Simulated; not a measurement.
# TaAl3: response to strain

TaAl3 is deformed so: zz strain of -1 %. What stress and forces result, by LAPW, PAW and all-electron datasets made for the crystal?

Method: DFT LDA, scalar-relativistic.

### 1 The starting structure

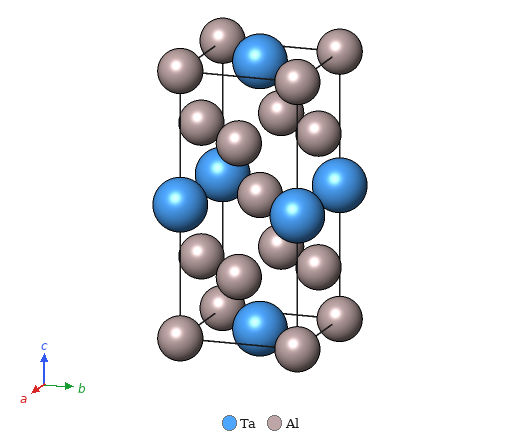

Start, viewed slightly off an axis; tantalum blue, aluminium light grey. Atoms on the faces are drawn again on the opposite ones. The cell drawn here is the conventional one.

Structure file:

```cif
data_structure
_symmetry_space_group_name_H-M 'P 1'
_symmetry_Int_Tables_number 1
_cell_length_a 5.0607
_cell_length_b 5.0607
_cell_length_c 5.0607
_cell_angle_alpha 135.393
_cell_angle_beta 135.393
_cell_angle_gamma 64.920
_cell_volume 63.00
loop_
_atom_site_label
_atom_site_type_symbol
_atom_site_fract_x
_atom_site_fract_y
_atom_site_fract_z
_atom_site_occupancy
Ta1 Ta 0.50000 0.50000 0.00000 1
Al1 Al 0.00000 0.00000 0.00000 1
Al2 Al 0.75000 0.25000 0.50000 1
Al3 Al 0.25000 0.75000 0.50000 1
```

Atoms are numbered in the order of the input: Ta1, Al2, Al3, Al4.

### 2 After the deformation

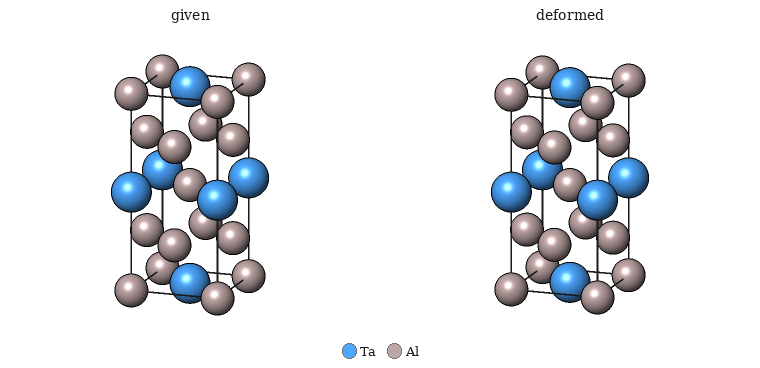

Given and deformed, at one scale.

Space group I4/mmm before, I4/mmm after.

### 3 LAPW, all electrons

input.yaml reads:

```yaml
crystal:
  lattice:
    - [-1.9206, 1.9206, 4.227399]
    - [1.9206, -1.9206, 4.227399]
    - [1.9206, 1.9206, -4.227399]
  atoms:
    - { symbol: Ta, position: [0.5, 0.5, 0.0] }
    - { symbol: Al, position: [0.0, 0.0, 0.0] }
    - { symbol: Al, position: [0.75, 0.25, 0.5] }
    - { symbol: Al, position: [0.25, 0.75, 0.5] }
kpoints:
  mp_grid: { grid: [15, 15, 15] }
  band_path:
    path:
      - [0.0, 0.0, 0.0]
      - [0.0, 0.0, 0.5]
      - [0.25, 0.25, 0.25]
      - [0.0, 0.5, 0.0]
      - [0.0, 0.0, 0.0]
      - [0.5, 0.5, -0.5]
      - [0.3016021001, 0.6983978999, -0.3016021001]
      - [-0.3016021001, 0.3016021001, 0.3016021001]
      - [0.0, 0.0, 0.0]
    npoints: 5
scf:
  occupations: { method: fermi_dirac, width: 0.05 }
hamiltonian:
  xc: lda
  pseudopotentials: { kind: all_electron, lapw: { basis_error: 0.001 } }
output:
  forces: true
  stress: true
  eigenvalues: true
```

Command:

```bash
$ dft run input.yaml --threads 1 --pin off --max-ram 4096MiB --backend cpu --events-out ev --progress --plain --runs-dir out
```

Standard output (excerpt; [...] marks lines left out):

```text
LAPW: plane waves up to 7.689 Å⁻¹, error target 1.0e-3 eV per atom; small_component_spin mean_spin; Al in spheres of 1.199 Å, 11 of its electrons in bands, Dirac shells []; Ta in spheres of 1.518 Å, 37 of its electrons in bands, Dirac shells []
[...]
Pseudopotentials: kind: all_electron
Pseudopotential: Ta, LAPW, valence charge 37, Koelling and Harmon's equation, gaussian nucleus
Pseudopotential: Al, LAPW, valence charge 11, Koelling and Harmon's equation, gaussian nucleus
Functional definition: SPW92
[...]
Crystal: 4 atoms, lattice volume = 62.375 Å³
Basis set: ecut = 225.2664812167019 eV, 471 PW (Γ), FFT grids on a1+a3, a2+a3, a3, exchange–correlation at level 2
Bands: 42, of which v1, the nominal top of the filled ones, is band 35 counted from 1 (34 counted from 0)
Symmetry: 16 space group operations
Space group: I4/mmm (ITA 139), of the structure as read, at distance tolerance 4.0e-5 Å
k-points: 288 of 3375
[...]
SCF iter   1: F=—  HF=-444070.116660 eV  |F-HF|=—  |Δ(HF+E_count)|=         —  Δρ=2.40e-2  dr2=3.63e-1  ethr=5.18e-4  ⟨swp⟩=2.2  Hψ=79347  notcnv=0
[...]
the basis was enlarged: its passes take 238.3 KiB over the memory plan, 1 of 1 planned eigensolver slots
[...]
SCF iter   9: F=-444069.859340 eV  HF=-444069.859340 eV  |F-HF|=3.20e-8  |Δ(HF+E_count)|=   2.48e-7  Δρ=8.83e-6  dr2=6.18e-8  ethr=1.25e-9  ⟨swp⟩=2.0  Hψ=34331  notcnv=0
[...]
NSCF: frozen V_eff on 41 k-points
SCF converged after 9 iterations
Free energy (F): -444069.859340 eV
[...]
E sigma→0 (E₀):  -444069.856461 eV
Entropy (-TS):   -0.005758 eV (-1.440 meV/atom)
Fermi energy:    14.933066 eV
[...]
--- Forces (eV/Å), atoms counted from 1 ---
  atom   1  Ta    -0.00000000     0.00000000     0.00000000
  atom   2  Al    -0.00000000     0.00000000    -0.00000000
  atom   3  Al     0.00000000     0.00000000     0.00000000
  atom   4  Al     0.00000000    -0.00000000     0.00000000
[...]
--- Stress (GPa, compression-positive) ---
       -4.451926      -0.000000       0.000000
       -0.000000      -4.451926      -0.000000
        0.000000      -0.000000      -1.973187
  P = ⅓ Tr σ = -3.6257 GPa (-36.257 kbar)
--- Band table (eV; the first three rows and the last of 288) ---
[...]
```

It took 4.8 min on 1 thread of Intel Xeon at 2.50GHz (Skylake/Cascade Lake), shared host; peak memory 1.4 GiB.

This run gives: pressure -3.63 GPa; no gap.

### 4 PAW on the default files

input.yaml reads:

```yaml
crystal:
  lattice:
    - [-1.9206, 1.9206, 4.227399]
    - [1.9206, -1.9206, 4.227399]
    - [1.9206, 1.9206, -4.227399]
  atoms:
    - { symbol: Ta, position: [0.5, 0.5, 0.0] }
    - { symbol: Al, position: [0.0, 0.0, 0.0] }
    - { symbol: Al, position: [0.75, 0.25, 0.5] }
    - { symbol: Al, position: [0.25, 0.75, 0.5] }
kpoints:
  mp_grid: { grid: [15, 15, 15] }
scf:
  occupations: { method: fermi_dirac, width: 0.05 }
hamiltonian:
  xc: lda
  pseudopotentials: { kind: paw }
output:
  forces: true
  stress: true
  eigenvalues: true
  efg: { contact_densities: true }
  write_density: true
  write_potential: true
  elf: true
  volumetric_format: npy
```

Command:

```bash
$ dft run input.yaml --threads 1 --pin off --max-ram 4096MiB --backend cpu --events-out ev --progress --plain --runs-dir out
```

Standard output (excerpt; [...] marks lines left out):

```text
Ta: output.efg is read without spin–orbit coupling, which moves field gradients at and beside such atoms by some per cent and up to a factor of two; PAW files take it under magnetization.noncollinear and magnetization.spin_orbit
[...]
Pseudopotentials: kind: paw
Pseudopotential: Ta, paw, valence charge 13, recommended cutoff 420 eV (normal)
Pseudopotential: Al, paw, valence charge 3, recommended cutoff 420 eV (normal)
[... 1 set-up line as earlier in the session ...]
[...]
Crystal: 4 atoms, lattice volume = 62.375 Å³
Basis set: ecut = 420 eV, 1219 PW (Γ)
Bands: 15, of which v1, the nominal top of the filled ones, is band 11 counted from 1 (10 counted from 0)
[... 2 set-up lines as earlier in the session ...]
k-points: 288 of 3375
[...]
        0.000000       0.000000      -1.870669
  P = ⅓ Tr σ = -3.5055 GPa (-35.055 kbar)
--- PAW observables at the nuclei: V_zz in 10²¹ V/m², potentials from the cell's mean, atoms counted from 1 ---
  atom   1  Ta V_zz =   -25.298788   η = 0.0000   by run symmetry: allowed
            electrostatic potential = -14491.490845 V   contact ρ = 8123638.537647 e/Å³
  atom   2  Al V_zz =    +4.281239   η = 0.0000   by run symmetry: allowed
            electrostatic potential = -1235.701621 V   contact ρ = 9987.072272 e/Å³
  atom   3  Al V_zz =    -1.027157   η = 0.0000   by run symmetry: allowed
            electrostatic potential = -1235.738124 V   contact ρ = 9984.012095 e/Å³
  atom   4  Al V_zz =    -1.027157   η = 0.0000   by run symmetry: allowed
            electrostatic potential = -1235.738124 V   contact ρ = 9984.012095 e/Å³
--- Band table (eV; the first three rows and the last of 288) ---
  k-point 0: bands = ["-55.9006", "-22.5247", "-22.5247", "-22.3370", "0.7327", "7.7073", "8.7767", "8.7823", "9.3995", "9.3995", "11.7973", "12.9699", "12.9699", "13.3256", "13.7192"]
[...]
```

It took 36 s on 1 thread of Intel Xeon at 2.50GHz (Skylake/Cascade Lake), shared host; peak memory 0.58 GiB.

Read from it: pressure -3.51 GPa; no gap; Vzz Ta1 -25.30 (η = 0.00), Al2 4.28 (η = 0.00), Al3 -1.03 (η = 0.00) (10²¹ V/m²).

The fields are shown in the conventional cell of this run's space group, carried over from its grid by interpolation.

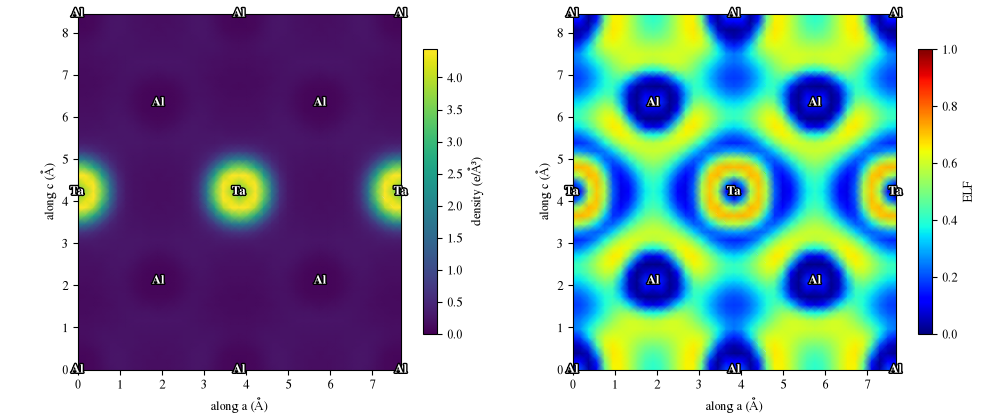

Density (left) and ELF (right) in a lattice plane of the grid's cell (edges 3.84 and 8.45 Å, at 0.000 of the third edge), which holds Ta and Al. Only atoms in the plane are labelled. Both are smooth fields of the valence electrons: close to the nuclei they are not physical.

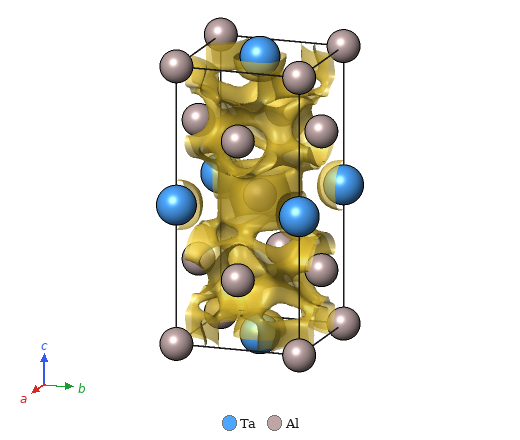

Surface of ELF = 0.60, drawn in one cell.

Maxima of ELF outside the ion cores: 0.68 beside Al, off the lines to its neighbours, 1.2 Å from Al; 0.66 on the Al–Al line, 1.0 Å from Al.

### 5 All-electron PAW on datasets made for the crystal

input.yaml, as its differences from that of step 4:

```diff
@@ -16,3 +16,3 @@
   xc: lda
-  pseudopotentials: { kind: paw }
+  pseudopotentials: { kind: all_electron, datasets: crystal }
 output:
@@ -22,5 +22 @@
   efg: { contact_densities: true }
-  write_density: true
-  write_potential: true
-  elf: true
-  volumetric_format: npy
```

Command:

```bash
$ dft run input.yaml --threads 1 --pin off --max-ram 4096MiB --backend cpu --events-out ev --progress --plain --runs-dir out
```

Standard output (excerpt; [...] marks lines left out):

```text
[...]
Ta: output.efg is read without spin–orbit coupling, which moves field gradients at and beside such atoms by some per cent and up to a factor of two; PAW files take it under magnetization.noncollinear and magnetization.spin_orbit
[...]
[... 1 set-up line as earlier in the session ...]
Pseudopotential: Ta, paw, valence charge 27, recommended cutoff 260 eV (normal), Koelling and Harmon's equation, gaussian nucleus
Pseudopotential: Al, paw, valence charge 11, recommended cutoff 260 eV (normal), Koelling and Harmon's equation, gaussian nucleus
[... 1 set-up line as earlier in the session ...]
[...]
Crystal: 4 atoms, lattice volume = 62.375 Å³
Basis set: ecut = 260 eV, 591 PW (Γ)
Bands: 28, of which v1, the nominal top of the filled ones, is band 23 counted from 1 (22 counted from 0)
[... 2 set-up lines as earlier in the session ...]
[...]
        0.000000      -4.455114       0.000000
       -0.000000       0.000000      -1.978529
  P = ⅓ Tr σ = -3.6296 GPa (-36.296 kbar)
  It holds what live shells' own plane waves past their cutoff add
--- PAW observables at the nuclei: V_zz in 10²¹ V/m², potentials from the cell's mean, atoms counted from 1 ---
  atom   1  Ta V_zz =   -24.927923   η = 0.0000   by run symmetry: allowed
            electrostatic potential = -14485.523734 V   contact ρ = 8119508.291103 e/Å³
  atom   2  Al V_zz =    +4.283044   η = 0.0000   by run symmetry: allowed
            electrostatic potential = -1232.429849 V   contact ρ = 9993.096561 e/Å³
  atom   3  Al V_zz =    -1.035622   η = 0.0000   by run symmetry: allowed
            electrostatic potential = -1232.514940 V   contact ρ = 9990.029980 e/Å³
  atom   4  Al V_zz =    -1.035622   η = 0.0000   by run symmetry: allowed
            electrostatic potential = -1232.514940 V   contact ρ = 9990.029980 e/Å³
--- Band table (eV; the first three rows and the last of 288) ---
[... band rows left out ...]
[...]
```

Wall time 6.2 min (1 thread of Intel Xeon at 2.50GHz (Skylake/Cascade Lake), shared host); peak memory 2.8 GiB.

Result: pressure -3.63 GPa; no gap; Vzz Ta1 -24.93 (η = 0.00), Al2 4.28 (η = 0.00), Al3 -1.04 (η = 0.00) (10²¹ V/m²).

### 6 Side by side

Stress (GPa, compression positive):

| method | xx | yy | zz | yz | xz | xy |
| --- | --- | --- | --- | --- | --- | --- |
| LAPW | -4.45 | -4.45 | -1.97 | 0.00 | 0.00 | 0.00 |
| PAW | -4.32 | -4.32 | -1.87 | 0.00 | 0.00 | 0.00 |
| crystal datasets | -4.46 | -4.46 | -1.98 | 0.00 | 0.00 | 0.00 |

| method | pressure (GPa) | Vzz Ta1 (10²¹ V/m²) | Vzz Al2 (10²¹ V/m²) | Vzz Al3 (10²¹ V/m²) | SCF cycles, by the record's count |
| --- | --- | --- | --- | --- | --- |
| LAPW | -3.63 | – | – | – | 9 |
| PAW | -3.51 | -25.30 | 4.28 | -1.03 | 6 |
| crystal datasets | -3.63 | -24.93 | 4.28 | -1.04 | 12 |

### 7 Outcome

| quantity | value |
| --- | --- |
| pressure | LAPW -3.63, PAW -3.51, crystal datasets -3.63 GPa |
| largest shear or deviatoric stress (LAPW) | 1.65 GPa |

In words: The largest part of the stress beyond the pressure is 1.65 GPa in size, in the zz component; the atoms are carried along and not relaxed. No run of the undeformed cell stands beside it, so pressure and stress hold what the given cell had before the change, as far as its symmetry allows. PAW: stress within 0.13 GPa of LAPW. Crystal datasets: stress within 0.01 GPa of LAPW. Spin-orbit coupling is left out, though the cell holds Ta; in elements this heavy it can shift bands and gaps by tenths of an eV.
